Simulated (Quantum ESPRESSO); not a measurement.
# Band-structure run of CaF₂

CaF₂ (Fm-3m, 3 atoms in the cell), computed with Kohn-Sham DFT of a periodic cell, r2SCAN, SG15 PBE 1.2, no spin polarisation (Quantum ESPRESSO 7.5).

The structure derives from an entry of the Crystallography Open Database.

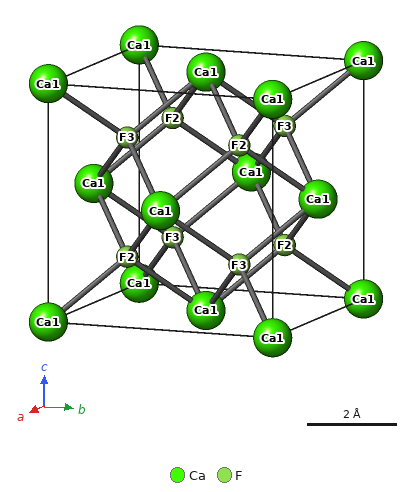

*The input geometry (ball-and-stick view of the cell 4 times as large as that of the calculation, set on its symmetry axes, seen slightly off an axis; atoms are numbered from 1 in the order of the input).*

Input file
```
&CONTROL
  calculation = 'scf'
  prefix = 'pwscf'
  outdir = './tmp'
  pseudo_dir = './pseudo'
  tprnfor = .true.
  tstress = .true.
  disk_io = 'low'
/
&SYSTEM
  ibrav = 0
  nat = 3
  ntyp = 2
  ecutwfc = 88
  nbnd = 19
  input_dft = 'r2scan'
  occupations = 'smearing'
  smearing = 'fd'
  degauss = 0.00367493
  nosym = .true.
/
&ELECTRONS
  conv_thr = 1d-08
  electron_maxstep = 120
  mixing_beta = 0.5
/
ATOMIC_SPECIES
Ca    40.0780 Ca_ONCV_PBE-1.2.upf
F     18.9984 F_ONCV_PBE-1.2.upf
CELL_PARAMETERS angstrom
   0.0000000000    2.7310000000    2.7310000000
   2.7310000000    0.0000000000    2.7310000000
   2.7310000000    2.7310000000    0.0000000000
ATOMIC_POSITIONS crystal
Ca     0.0000000000    0.0000000000    0.0000000000
F      0.7500000000    0.7500000000    0.7500000000
F      0.2500000000    0.2500000000    0.2500000000
K_POINTS automatic
6 6 6 0 0 0
```

File pp_density.in
```
&INPUTPP
  prefix = 'pwscf'
  outdir = './tmp'
  filplot = 'density.dat'
  plot_num = 0
/
&PLOT
  nfile = 1
  filepp(1) = 'density.dat'
  iflag = 3
  output_format = 6
  fileout = 'density.cube'
/
```

File pp_potential.in
```
&INPUTPP
  prefix = 'pwscf'
  outdir = './tmp'
  filplot = 'potential.dat'
  plot_num = 11
/
&PLOT
  nfile = 1
  filepp(1) = 'potential.dat'
  iflag = 3
  output_format = 6
  fileout = 'potential.cube'
/
```

File pp_elf.in
```
&INPUTPP
  prefix = 'pwscf'
  outdir = './tmp'
  filplot = 'elf.dat'
  plot_num = 8
/
&PLOT
  nfile = 1
  filepp(1) = 'elf.dat'
  iflag = 3
  output_format = 6
  fileout = 'elf.cube'
/
```

File bands.in
```
&CONTROL
  calculation = 'bands'
  prefix = 'pwscf'
  outdir = './tmp'
  pseudo_dir = './pseudo'
  disk_io = 'low'
  verbosity = 'high'
/
&SYSTEM
  ibrav = 0
  nat = 3
  ntyp = 2
  ecutwfc = 88
  nbnd = 19
  input_dft = 'r2scan'
  occupations = 'smearing'
  smearing = 'fd'
  degauss = 0.00367493
  nosym = .true.
/
&ELECTRONS
  conv_thr = 1d-08
  electron_maxstep = 120
  mixing_beta = 0.5
  diago_full_acc = .true.
  startingwfc = 'random'
/
ATOMIC_SPECIES
Ca    40.0780 Ca_ONCV_PBE-1.2.upf
F     18.9984 F_ONCV_PBE-1.2.upf
CELL_PARAMETERS angstrom
   0.0000000000    2.7310000000    2.7310000000
   2.7310000000    0.0000000000    2.7310000000
   2.7310000000    2.7310000000    0.0000000000
ATOMIC_POSITIONS crystal
Ca     0.0000000000    0.0000000000    0.0000000000
F      0.7500000000    0.7500000000    0.7500000000
F      0.2500000000    0.2500000000    0.2500000000
K_POINTS crystal
60
 0.0000000000  0.0000000000  0.0000000000 1
 0.0625000000  0.0000000000  0.0625000000 1
 0.1250000000  0.0000000000  0.1250000000 1
 0.1875000000  0.0000000000  0.1875000000 1
 0.2500000000  0.0000000000  0.2500000000 1
 0.3125000000  0.0000000000  0.3125000000 1
 0.3750000000  0.0000000000  0.3750000000 1
 0.4375000000  0.0000000000  0.4375000000 1
 0.5000000000  0.0000000000  0.5000000000 1
 0.5000000000  0.0625000000  0.5625000000 1
 0.5000000000  0.1250000000  0.6250000000 1
 0.5000000000  0.1875000000  0.6875000000 1
 0.5000000000  0.2500000000  0.7500000000 1
 0.4375000000  0.3125000000  0.7500000000 1
 0.3750000000  0.3750000000  0.7500000000 1
 0.3375000000  0.3375000000  0.6750000000 1
 0.3000000000  0.3000000000  0.6000000000 1
 0.2625000000  0.2625000000  0.5250000000 1
 0.2250000000  0.2250000000  0.4500000000 1
 0.1875000000  0.1875000000  0.3750000000 1
 0.1500000000  0.1500000000  0.3000000000 1
 0.1125000000  0.1125000000  0.2250000000 1
 0.0750000000  0.0750000000  0.1500000000 1
 0.0375000000  0.0375000000  0.0750000000 1
 0.0000000000  0.0000000000  0.0000000000 1
 0.0625000000  0.0625000000  0.0625000000 1
 0.1250000000  0.1250000000  0.1250000000 1
 0.1875000000  0.1875000000  0.1875000000 1
 0.2500000000  0.2500000000  0.2500000000 1
 0.3125000000  0.3125000000  0.3125000000 1
 0.3750000000  0.3750000000  0.3750000000 1
 0.4375000000  0.4375000000  0.4375000000 1
 0.5000000000  0.5000000000  0.5000000000 1
 0.5250000000  0.4500000000  0.5250000000 1
 0.5500000000  0.4000000000  0.5500000000 1
 0.5750000000  0.3500000000  0.5750000000 1
 0.6000000000  0.3000000000  0.6000000000 1
 0.6250000000  0.2500000000  0.6250000000 1
 0.5833333333  0.2500000000  0.6666666667 1
 0.5416666667  0.2500000000  0.7083333333 1
 0.5000000000  0.2500000000  0.7500000000 1
 0.5000000000  0.2857142857  0.7142857143 1
 0.5000000000  0.3214285714  0.6785714286 1
 0.5000000000  0.3571428571  0.6428571429 1
 0.5000000000  0.3928571429  0.6071428571 1
 0.5000000000  0.4285714286  0.5714285714 1
 0.5000000000  0.4642857143  0.5357142857 1
 0.5000000000  0.5000000000  0.5000000000 1
 0.4821428571  0.4821428571  0.5357142857 1
 0.4642857143  0.4642857143  0.5714285714 1
 0.4464285714  0.4464285714  0.6071428571 1
 0.4285714286  0.4285714286  0.6428571429 1
 0.4107142857  0.4107142857  0.6785714286 1
 0.3928571429  0.3928571429  0.7142857143 1
 0.3750000000  0.3750000000  0.7500000000 1
 0.6250000000  0.2500000000  0.6250000000 1
 0.5937500000  0.1875000000  0.5937500000 1
 0.5625000000  0.1250000000  0.5625000000 1
 0.5312500000  0.0625000000  0.5312500000 1
 0.5000000000  0.0000000000  0.5000000000 1
```

Hardware: 2 threads of Arm Neoverse V2, 24 GiB of memory available, shared host.

Launched with:
```bash
OMP_NUM_THREADS=1 mpirun -n 2 pw.x -nk 2 -in pw.in > pw.out
OMP_NUM_THREADS=1 mpirun -n 1 pp.x -in pp_density.in > pp_density.out
OMP_NUM_THREADS=1 mpirun -n 1 pp.x -in pp_potential.in > pp_potential.out
OMP_NUM_THREADS=1 mpirun -n 1 pp.x -in pp_elf.in > pp_elf.out
OMP_NUM_THREADS=1 mpirun -n 2 pw.x -nk 2 -in bands.in > bands.out
```

Log
```
This program is part of the open-source Quantum ESPRESSO suite
     for quantum simulation of materials; please cite
         "P. Giannozzi et al., J. Phys.:Condens. Matter 21 395502 (2009);
         "P. Giannozzi et al., J. Phys.:Condens. Matter 29 465901 (2017);
         "P. Giannozzi et al., J. Chem. Phys. 152 154105 (2020);
          URL
     in publications or presentations arising from this work. More details at

     IMPORTANT: XC functional enforced from input :
     Exchange-correlation= R2SCAN
                           (   0   0   0   0   0 497 498)
     Any further DFT definition will be discarded
     Please, verify this is what you really want

     K-points division:     npool     =       2
     Subspace diagonalization in iterative solution of the eigenvalue problem:
     a serial algorithm will be used

     G-vector sticks info
     --------------------
     sticks:   dense  smooth     PW     G-vecs:    dense   smooth      PW
     Sum        1285    1285    379                30731    30731    5029

     Using Slab Decomposition

     bravais-lattice index     =            0
     lattice parameter (alat)  =       7.2985  a.u.
     unit-cell volume          =     274.9107 (a.u.)^3
     number of atoms/cell      =            3
     number of atomic types    =            2
     number of electrons       =        24.00
     number of Kohn-Sham states=           19
     kinetic-energy cutoff     =      88.0000  Ry
     charge density cutoff     =     352.0000  Ry
     scf convergence threshold =      1.0E-08
     mixing beta               =       0.5000
     number of iterations used =            8  plain     mixing
     Exchange-correlation= R2SCAN
                           (   0   0   0   0   0 497 498)

     celldm(1)=   7.298533  celldm(2)=   0.000000  celldm(3)=   0.000000
     celldm(4)=   0.000000  celldm(5)=   0.000000  celldm(6)=   0.000000

     crystal axes: (cart. coord. in units of alat)
               a(1) = (   0.000000   0.707107   0.707107 )
               a(2) = (   0.707107   0.000000   0.707107 )
               a(3) = (   0.707107   0.707107   0.000000 )

     reciprocal axes: (cart. coord. in units 2 pi/alat)
               b(1) = ( -0.707107  0.707107  0.707107 )
               b(2) = (  0.707107 -0.707107  0.707107 )
               b(3) = (  0.707107  0.707107 -0.707107 )

     PseudoPot. # 1 for Ca read from file:
     Ca_ONCV_PBE-1.2.upf
     Pseudo is Norm-conserving, Zval = 10.0
     Generated using ONCVPSP code by D. R. Hamann
     Using radial grid of  602 points,  6 beta functions with:
                l(1) =   0
                l(2) =   0
                l(3) =   1
                l(4) =   1
                l(5) =   2
                l(6) =   2

     PseudoPot. # 2 for F  read from file:
     F_ONCV_PBE-1.2.upf
     Pseudo is Norm-conserving, Zval =  7.0
     Generated using ONCVPSP code by D. R. Hamann
     Using radial grid of  602 points,  4 beta functions with:
                l(1) =   0
                l(2) =   0
                l(3) =   1
                l(4) =   1

     atomic species   valence    mass     pseudopotential
     Ca               10.00    40.07800     Ca( 1.00)
     F                 7.00    18.99840     F ( 1.00)

     No symmetry found

   Cartesian axes

     site n.     atom                  positions (alat units)
         1        Ca     tau(   1) = (   0.0000000   0.0000000   0.0000000  )
         2        F      tau(   2) = (   1.0606602   1.0606602   1.0606602  )
         3        F      tau(   3) = (   0.3535534   0.3535534   0.3535534  )

     number of k points=   112  Fermi-Dirac smearing, width (Ry)=  0.0037

     Number of k-points >= 100: set verbosity='high' to print them.

     Dense  grid:    30731 G-vectors     FFT dimensions: (  45,  45,  45)

     WARNING: libxc functional with ID  497 depends
      on external parameters: check the user_guide of
      QE if you need to modify them or to check their
      default values.

     WARNING: libxc functional with ID  498 depends
      on external parameters: check the user_guide of
      QE if you need to modify them or to check their
      default values.

     Initial potential from superposition of free atoms

     starting charge      23.7954, renormalised to      24.0000
     Starting wfcs are random

     Self-consistent Calculation

     iteration #  1     ecut=    88.00 Ry     beta= 0.50
     Davidson diagonalization with overlap
     ethr =  1.00E-02,  avg # of iterations =  9.9

     total energy              =    -169.96167613 Ry
     estimated scf accuracy    <      39.07279954 Ry

     iteration #  2     ecut=    88.00 Ry     beta= 0.50
     Davidson diagonalization with overlap
     ethr =  1.00E-02,  avg # of iterations =  1.0

     total energy              =    -169.99744372 Ry
     estimated scf accuracy    <       8.70787821 Ry

     iteration #  3     ecut=    88.00 Ry     beta= 0.50
     Davidson diagonalization with overlap
     ethr =  1.00E-02,  avg # of iterations =  1.0

     total energy              =    -170.00146044 Ry
     estimated scf accuracy    <       0.12175783 Ry

     iteration #  4     ecut=    88.00 Ry     beta= 0.50
     Davidson diagonalization with overlap
     ethr =  5.07E-04,  avg # of iterations =  1.5

     total energy              =    -170.00192876 Ry
     estimated scf accuracy    <       0.00030200 Ry

     iteration #  5     ecut=    88.00 Ry     beta= 0.50
     Davidson diagonalization with overlap
     ethr =  1.26E-06,  avg # of iterations =  4.6

     total energy              =    -170.00194199 Ry
     estimated scf accuracy    <       0.00017250 Ry

     iteration #  6     ecut=    88.00 Ry     beta= 0.50
     Davidson diagonalization with overlap
     ethr =  7.19E-07,  avg # of iterations =  1.0

     total energy              =    -170.00194386 Ry
     estimated scf accuracy    <       0.00000234 Ry

     iteration #  7     ecut=    88.00 Ry     beta= 0.50
     Davidson diagonalization with overlap
     ethr =  9.76E-09,  avg # of iterations =  1.9

     total energy              =    -170.00194402 Ry
     estimated scf accuracy    <       0.00000024 Ry

     iteration #  8     ecut=    88.00 Ry     beta= 0.50
     Davidson diagonalization with overlap
     ethr =  1.02E-09,  avg # of iterations =  1.0

     total energy              =    -170.00194402 Ry
     estimated scf accuracy    <       0.00000022 Ry

     iteration #  9     ecut=    88.00 Ry     beta= 0.50
     Davidson diagonalization with overlap
     ethr =  9.00E-10,  avg # of iterations =  1.0

     total energy              =    -170.00194403 Ry
     estimated scf accuracy    <       0.00000002 Ry

     iteration # 10     ecut=    88.00 Ry     beta= 0.50
     Davidson diagonalization with overlap
     ethr =  7.45E-11,  avg # of iterations =  1.0

     total energy              =    -170.00194403 Ry
     estimated scf accuracy    <       0.00000002 Ry

     iteration # 11     ecut=    88.00 Ry     beta= 0.50
     Davidson diagonalization with overlap
     ethr =  7.45E-11,  avg # of iterations =  1.0

     total energy              =    -170.00194403 Ry
     estimated scf accuracy    <       0.00000003 Ry

     iteration # 12     ecut=    88.00 Ry     beta= 0.50
     Davidson diagonalization with overlap
     ethr =  7.45E-11,  avg # of iterations =  1.0

     total energy              =    -170.00194403 Ry
     estimated scf accuracy    <       0.00000002 Ry

     iteration # 13     ecut=    88.00 Ry     beta= 0.50
     Davidson diagonalization with overlap
     ethr =  6.30E-11,  avg # of iterations =  1.0

     End of self-consistent calculation

     Number of k-points >= 100: set verbosity='high' to print the bands.

     the Fermi energy is     7.1181 ev

!    total energy              =    -170.00194403 Ry
     estimated scf accuracy    <          1.4E-09 Ry
     smearing contrib. (-TS)   =       0.00000000 Ry
     internal energy E=F+TS    =    -170.00194403 Ry

     The total energy is F=E-TS. E is the sum of the following terms:
     one-electron contribution =     -65.79301842 Ry
     hartree contribution      =      45.06913239 Ry
     xc contribution           =     -29.22608064 Ry
     ewald contribution        =    -120.05197736 Ry

     convergence has been achieved in  13 iterations

     Forces acting on atoms (cartesian axes, Ry/au):

     atom    1 type  1   force =     0.00000001    0.00000000    0.00000000
     atom    2 type  2   force =     0.00000001   -0.00000003   -0.00000001
     atom    3 type  2   force =    -0.00000002    0.00000003    0.00000000

     Total force =     0.000000     Total SCF correction =     0.000000
     SCF correction compared to forces is large: reduce conv_thr to get better values

     Computing stress (Cartesian axis) and pressure

          total   stress  (Ry/bohr**3)                   (kbar)     P=      -14.05
  -0.00009553   0.00000000   0.00000000          -14.05        0.00        0.00
   0.00000000  -0.00009553   0.00000000            0.00      -14.05        0.00
   0.00000000   0.00000000  -0.00009553            0.00        0.00      -14.05

=------------------------------------------------------------------------------=
   JOB DONE.
=------------------------------------------------------------------------------=
```

File pp_potential.out
```
This program is part of the open-source Quantum ESPRESSO suite
     for quantum simulation of materials; please cite
         "P. Giannozzi et al., J. Phys.:Condens. Matter 21 395502 (2009);
         "P. Giannozzi et al., J. Phys.:Condens. Matter 29 465901 (2017);
         "P. Giannozzi et al., J. Chem. Phys. 152 154105 (2020);
          URL
     in publications or presentations arising from this work. More details at

     ./tmp/pwscf.save/

     WARNING: libxc functional with ID  497 depends
      on external parameters: check the user_guide of
      QE if you need to modify them or to check their
      default values.

     WARNING: libxc functional with ID  498 depends
      on external parameters: check the user_guide of
      QE if you need to modify them or to check their
      default values.

     IMPORTANT: XC functional enforced from input :
     Exchange-correlation= R2SCAN
                           (   0   0   0   0   0 497 498)
     Any further DFT definition will be discarded
     Please, verify this is what you really want

     G-vector sticks info
     --------------------
     sticks:   dense  smooth     PW     G-vecs:    dense   smooth      PW
     Sum        1285    1285    379                30731    30731    5029

     Using Slab Decomposition

     Reading meta-gga kinetic term

     Calling punch_plot, plot_num =  11
     Writing data to file  potential.dat
     Reading data from file  potential.dat

     Writing data to be plotted to file potential.cube
     Plot Type: 3D                     Output format: Gaussian cube

=------------------------------------------------------------------------------=
   JOB DONE.
=------------------------------------------------------------------------------=
```

File pp_elf.out
```
This program is part of the open-source Quantum ESPRESSO suite
     for quantum simulation of materials; please cite
         "P. Giannozzi et al., J. Phys.:Condens. Matter 21 395502 (2009);
         "P. Giannozzi et al., J. Phys.:Condens. Matter 29 465901 (2017);
         "P. Giannozzi et al., J. Chem. Phys. 152 154105 (2020);
          URL
     in publications or presentations arising from this work. More details at

     ./tmp/pwscf.save/

     WARNING: libxc functional with ID  497 depends
      on external parameters: check the user_guide of
      QE if you need to modify them or to check their
      default values.

     WARNING: libxc functional with ID  498 depends
      on external parameters: check the user_guide of
      QE if you need to modify them or to check their
      default values.

     IMPORTANT: XC functional enforced from input :
     Exchange-correlation= R2SCAN
                           (   0   0   0   0   0 497 498)
     Any further DFT definition will be discarded
     Please, verify this is what you really want

     G-vector sticks info
     --------------------
     sticks:   dense  smooth     PW     G-vecs:    dense   smooth      PW
     Sum        1285    1285    379                30731    30731    5029

     Using Slab Decomposition

     Reading meta-gga kinetic term

     Calling punch_plot, plot_num =   8
     Message from routine do_elf_kin:
     elf/kin + US not fully implemented
     Writing data to file  elf.dat
     Reading data from file  elf.dat

     Writing data to be plotted to file elf.cube
     Plot Type: 3D                     Output format: Gaussian cube

=------------------------------------------------------------------------------=
   JOB DONE.
=------------------------------------------------------------------------------=
```

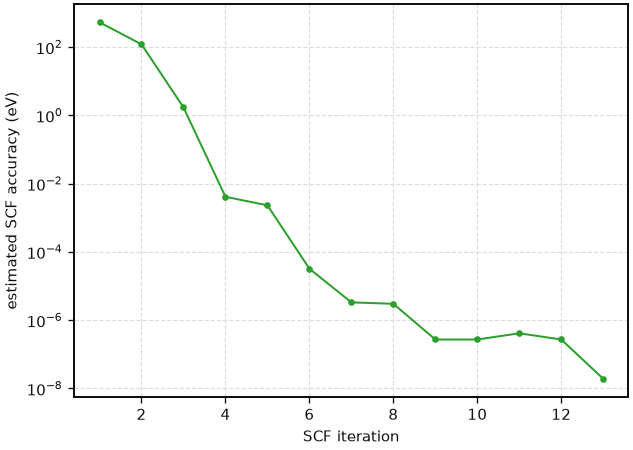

*Convergence of the self-consistent field: estimated SCF accuracy against the iteration.*

The field takes 13 iterations in all.

Key numbers

- outcome: converged
- space group (tolerance 0.01 Å): Fm-3m (225)
- electrons treated: 24
- free energy: −2312.9943 eV
- Fermi energy of the self-consistent step: 7.118 eV
- gap on the k-point mesh: 7.93 eV
- gap on the band path: 7.93 eV
- pressure: −1.41 GPa
- largest force (length of the vector): under 0.001 eV/Å
- wall time: 5.7 min (CPU time 11 min)
- peak memory: 0.3 GiB

Remarks

Further notes kept with the run: potentials made for another functional. Notes on the run: SCF correction compared to forces is large. Points of doubt noted for this run: potentials made for another functional.
